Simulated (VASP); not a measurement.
Run report: AgBr, density-of-states run

The run: density-of-states run of AgBr (Fm-3m, 2 atoms in the cell). Method and program: Kohn-Sham DFT of a periodic cell, revPBE with MBD-FI, spin-orbit coupling, VASP PAW PBE potentials, minimal (VASP 6.6.1).

The structure derives from an entry of the Crystallography Open Database. It belongs to a series of runs on one base structure; here: volume scaled by 1.08.

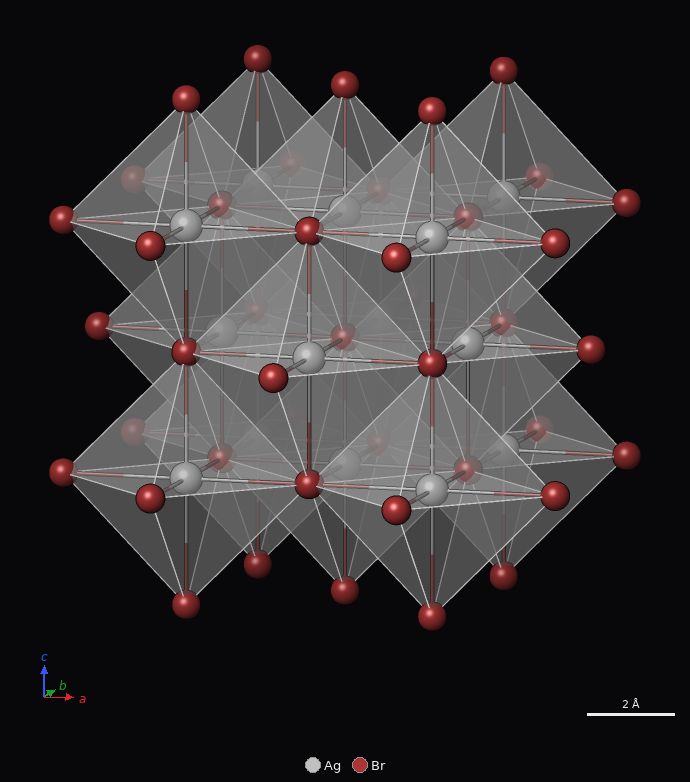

*The structure (polyhedral view of the cell 4 times as large as that of the calculation, set on its symmetry axes, seen slightly off an axis; polyhedra are completed across the faces of the cell).*

INCAR
```
ALGO = Normal ; EDIFF = 1E-7
ENCUT = 500 ; GGA = RE
GGA_COMPAT = False ; ISIF = 2
ISMEAR = -1 ; IVDW = 263
LASPH = True ; LCHARG = True
LMAXMIX = 4 ; LREAL = False
LSORBIT = True ; LWAVE = False
MAGMOM = 0 0 0 0 0 0 ; NELM = 100
PREC = Accurate ; SIGMA = 0.05
```

KPOINTS
```
k-points
0
Gamma
  6 6 6
```

POSCAR
```
AgBr
1.0
    0.0000000000      2.9447324780      2.9447324780
    2.9447324780      0.0000000000      2.9447324780
    2.9447324780      2.9447324780      0.0000000000
Ag Br
1 1
Direct
    0.0000000000      0.0000000000      0.0000000000
    0.5000000000      0.5000000000      0.5000000000
```

Launch command:
```bash
cat potpaw_PBE.64/Ag/POTCAR potpaw_PBE.64/Br/POTCAR > POTCAR
mpirun -np 1 vasp_ncl > vasp.out
```

Parts of OUTCAR
```
EDIFF = 1E-7
   ENCUT = 500
   GGA = RE
   ISIF = 2
   ISMEAR = -1
   IVDW = 263
   LASPH = True
   LREAL = False
   LSORBIT = True
   NELM = 100
   PREC = Accurate
```

Outcome

```csv
quantity,value
outcome,refused by the program
space group (tolerance 0.01 Å),Fm-3m (225)
hardware,"1 thread of Intel Xeon (Granite Rapids), 176 GiB of memory available, shared host"
```

What went wrong

The program refused the input: “vdw_forces_MBD: ERROR unsupported xc-functional: please    define parameter VDW_SR for this functional ---->  I REFUSE TO CONTINUE WITH THIS SICK JOB ... BYE!!! <----”

The VASP run behind this (2 atoms in its input) lasted 0.6 s of wall time on one MPI rank of Intel Xeon 6975P-C (Granite Rapids). The machine was shared with other jobs, which can slow a run.
